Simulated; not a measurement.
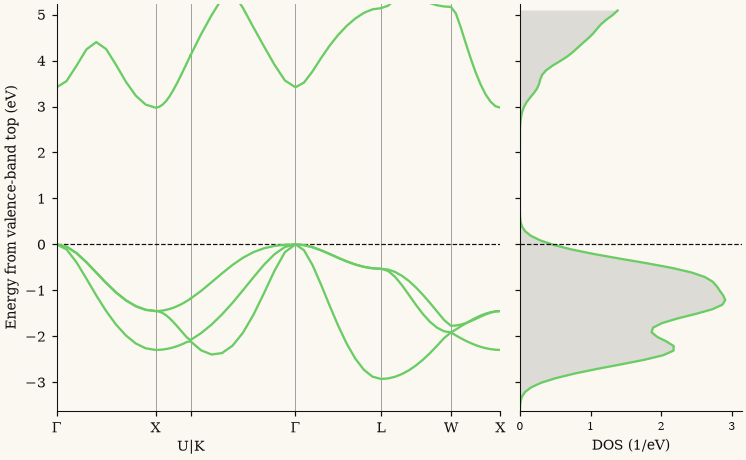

Band structure and density of states. Energies are counted from the top of the valence band. The DOS curve is built from the levels of the k mesh with Gaussians 0.55 eV wide, which also blur the band edges; ripples of that width can come from the mesh.

Which system does the plot belong to?
A. Li, space group I4/mmm (No. 139), 1 atom in the primitive cell (a = 3.369 Å, c = 3.509 Å (tetragonal axes)); PBE
B. SiO₂, space group I-42d (No. 122), 6 atoms in the primitive cell (a = 4.955 Å, c = 7.311 Å (tetragonal axes)); PBEsol
C. antifluorite-type Li₂Se, space group Fm-3m, 3 atoms in the primitive cell, relaxed with r2SCAN (cubic a = 5.987 Å); PBE

Answer. C. The material is gapped. The gap along this path is 2.97 eV and indirect, from the valence-band top at Γ to the conduction-band bottom at X; the smallest direct gap is 3.42 eV, at Γ. Three bands meet at the valence-band top at Γ: it is triply degenerate (spin aside). The direct gaps are 3.42 eV at Γ and 4.42 eV at X. A face-centred cubic lattice: the path Γ–X–U|K–Γ–L–W–X runs through the special points of its Brillouin zone.

Computed with an electronic-structure code: PBE, built-in PAW set, no spin polarisation, no spin-orbit coupling, 8×8×8 k mesh, 420 eV cutoff, Fermi-Dirac smearing of 0.02 eV.

Spin-orbit coupling is left out, which matters for Se. LDA, GGA and most meta-GGA functionals understate gaps. The cell comes from a database of computed structures, and whether it is the stable form of this composition wasn't checked.

Wall times: PBE band structure (2 runs), 1 to 1.8 s each on 2 threads; PBEsol band structure (6 atoms), 35 s on 4 threads. They ran on various AMD EPYC, Arm Neoverse and Intel Xeon processors. Launch command of the longest: `dft run input.yaml --threads 4 --pin off --max-ram 12288MiB --backend cpu --events-out ev --progress --plain --runs-dir out`. Each time covers all that its run computed. The hosts were shared, and the program was a development build.
